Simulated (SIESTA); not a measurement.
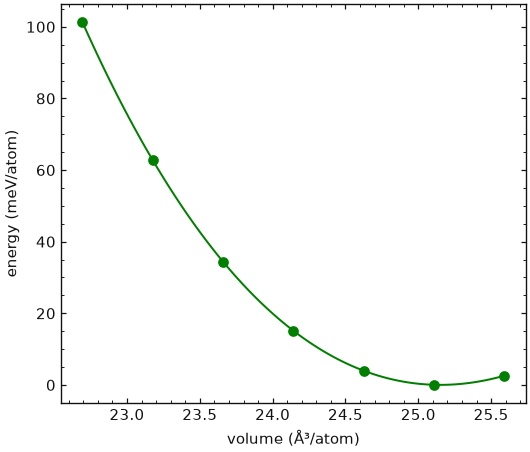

The figure shows the energy against volume for Te₂Pt, space group P-3m1 (No. 164).

Cell as given: a = 4.010 Å, b = 4.010 Å, c = 5.201 Å, α = 90.00°, β = 90.00°, γ = 120.00°; 3 atoms.

Calculation (SIESTA 5.4.2): DFT in numerical atomic orbitals with pseudopotentials, no spin polarisation; energies at scaled volumes of the given cell, shape and fractions fixed, counted from the fit's minimum, third-order Birch-Murnaghan fit. Level: LDA.

k mesh 8×8×5; occupations Fermi–Dirac; smearing width 0.05 eV; potentials PseudoDojo 0.4 standard, converted to PSML, two zetas on semicore shells; program settings basis DZP, mesh cutoff 800 Ry.

Q: What equilibrium volume and bulk modulus follow from the curve?

A: A third-order Birch–Murnaghan fit gives V0 = 25.15 Å³/atom, B0 = 110 GPa and B′ = 4.9.

Limits of the calculation: mulliken charges mean little with such far-reaching orbitals; short basis over semicore shells; spin-orbit coupling left out, heavy elements; the atomic fractions, and in a volume scan the shape, are frozen while scaling, which makes layered, chain and framework solids too stiff.

The computed values:

```
volume (Å³/atom)  energy (meV/atom)
           22.69                101
           23.18                 63
           23.66                 34
           24.14                 15
           24.63                  4
           25.11                  0
           25.59                  3
```

A run of the LDA equation of state behind this (3 atoms in its input) took 6.6 min of wall time on one thread of Arm Neoverse V1. The host was shared with other jobs, which can slow a run.
